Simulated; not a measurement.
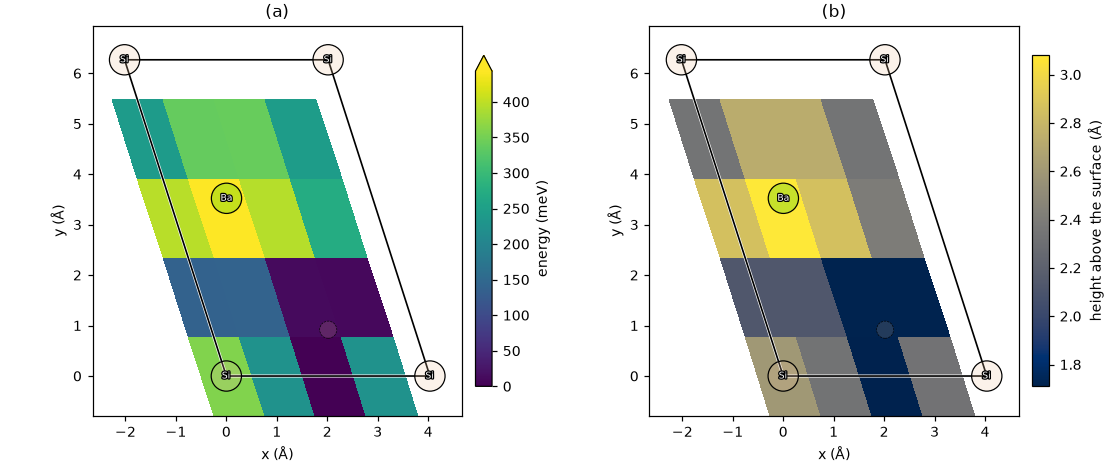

Zn on a BaSi₂(011) slab cut from the P-3m1 phase (9 atoms of substrate and one adsorbate in a 1 × 1 cell). One Zn atom a 1 × 1 cell is placed over a mesh of places on the rigid (0 1 1) surface, and only its height is relaxed. Places are given modulo a cell vector. The map is drawn in real space over the plane of the surface. The grid has 4 × 4 points. All energies are given in meV relative to the lowest grid point. The relaxed height changes by up to 1.1 Å between neighbouring points. With one adsorbate in each 1 × 1 cell, its nearest image is 4.0 Å away, so neighbouring adsorbates interact. All numbers below come from an electronic-structure code, DFT PBEsol, scalar-relativistic, plane waves, PAW.

Panel (a) is the energy; panel (b) is the computed height above the surface, in Å.

In the figure: one coloured cell a grid point, labelled circles for the atoms of the top layer and small ones for the second layer, the outline of one cell of the plane, one colour for all values above the top of the scale.

Q: How does the height above the surface vary over the map, and what is it at the lowest grid point?

A: It runs from 1.71 Å at a bridge site between two Si atoms, (2/4, 0/4) of the cell vectors to 3.08 Å at (1/4, 2/4) of the cell vectors [nearest 1 Ba at 3.38 Å]. At the lowest grid point, a bridge site between two Si atoms, (2/4, 0/4) of the cell vectors, it is 1.71 Å.
